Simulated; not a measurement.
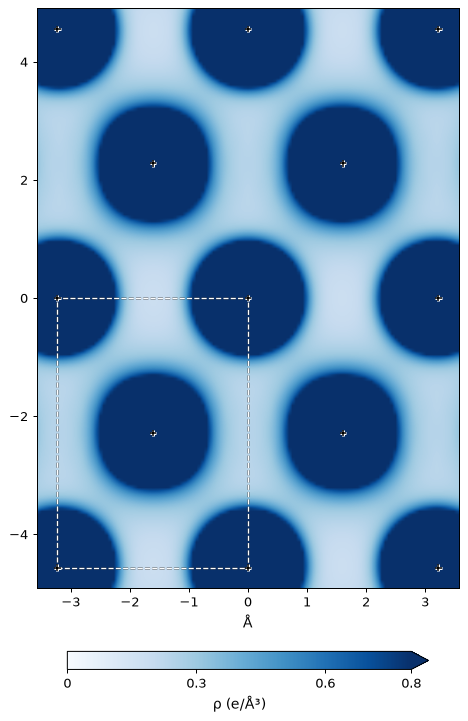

The valence pseudo-density on a plane through atoms (crosses mark nuclei in the plane).

Level of theory: DFT, PBEsol, PAW with the program's default frozen-core files, scalar-relativistic.

Candidates:
A. HfRu, a = 3.23 Å, b = 3.23 Å, c = 3.23 Å, α = 90.00°, β = 90.00°, γ = 90.00°. Space group Pm-3m; computed pressure about −3 GPa in this cell; computed without spin polarisation.
B. IrO$_{2}$, a = 4.47 Å, b = 4.47 Å, c = 3.12 Å, α = 90.00°, β = 90.00°, γ = 90.00°. Space group P4₂/mnm; not relaxed (largest force 0.6 eV/Å); computed pressure about 4 GPa in this cell; computed without spin polarisation.
C. C, a = 2.41 Å, b = 2.41 Å, c = 9.84 Å, α = 90.00°, β = 90.00°, γ = 120.00°. Space group R-3m; not relaxed (largest force 0.8 eV/Å); computed pressure about 21 GPa in this cell.

### Which candidate gave the map?

Candidate A: HfRu on the (011̄) plane of the conventional cell, which holds Hf and Ru. Hf–Ru (2.79 Å): ρ at the midpoint is about 0.32 e/Å³.

Cost: 3 timed runs behind this (inputs of 2 to 6 atoms) needed 3.2 to 11 s of wall time each, on 1 to 2 threads of Intel Xeon 6975P-C (Granite Rapids). The hosts were shared, so the times are rough. The program was a development build.
